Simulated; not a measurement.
System: Cu₃Pd, space group P4/mmm (No. 123).

The given structure:
```xyz
4
Lattice="3.6970 0.0000 0.0000 0.0000 3.6970 0.0000 0.0000 0.0000 3.6590" Properties=species:S:1:pos:R:3 pbc="T T T"
Pd    0.0000    0.0000    0.0000
Cu    1.8485    1.8485    0.0000
Cu    1.8485    0.0000    1.8295
Cu    0.0000    1.8485    1.8295
```

Method: all-electron LAPW DFT, no spin polarisation; energies at scaled volumes of the given cell, shape and fractions fixed, counted from the fit's minimum, third-order Birch-Murnaghan fit. Level: PBEsol.

- k mesh: 7×7×7
- occupations: Fermi–Dirac
- smearing width: 0.05 eV
- potentials: all electron LAPW, scalar relativistic
- program settings: basis error eV/atom 0.001

Predict the energy and pressure against volume. The volume takes the values 11.75, 12.00, 12.25, 12.50, 12.75, 13.00, 13.25 Å³/atom.

A third-order Birch–Murnaghan fit gives V0 = 12.21 Å³/atom, B0 = 177 GPa and B′ = 5.1. The energy is 10.32 meV/atom at volume 11.75 Å³/atom and 41.52 meV/atom at 13.25 Å³/atom; the lowest computed point is at volume 12.25 Å³/atom (0.08 meV/atom), in a single well. The pressure falls from 7.49 GPa at volume 11.75 Å³/atom to −11.75 GPa at 13.25 Å³/atom, and changes sign near 12.21 Å³/atom.

| volume (Å³/atom) | energy (meV/atom) | pressure (GPa) |
| --- | --- | --- |
| 11.75 | 10.32 | 7.49 |
| 12.00 | 2.05 | 3.20 |
| 12.25 | 0.08 | −0.58 |
| 12.50 | 3.65 | −3.92 |
| 12.75 | 12.13 | −6.87 |
| 13.00 | 24.92 | −9.46 |
| 13.25 | 41.52 | −11.75 |

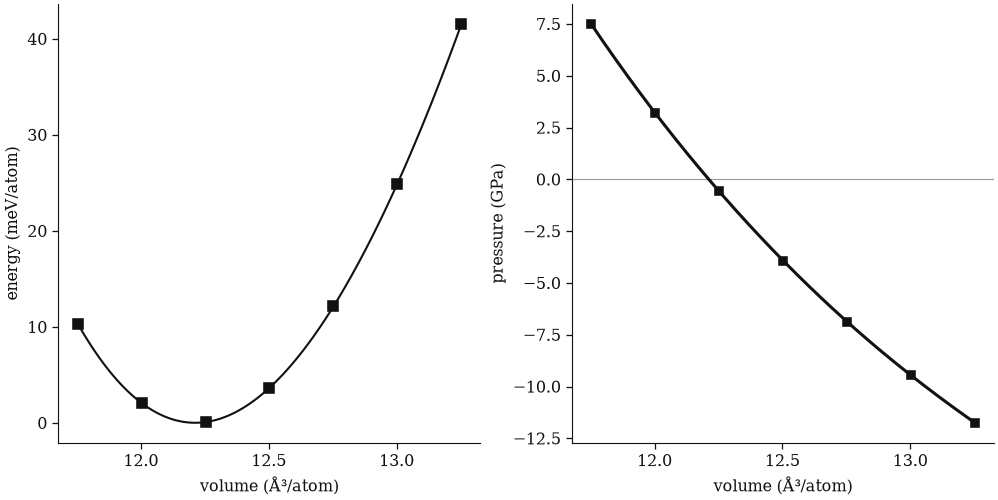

Limits of the calculation: the atomic fractions, and in a volume scan the shape, are frozen while scaling, which makes layered, chain and framework solids too stiff.

The PBEsol equation of state behind this (4 atoms in its input) took 85 s (wall time) on 2 threads of AMD EPYC 9R45 (Zen 5). The host was shared, so the time is rough. The program was a development build.
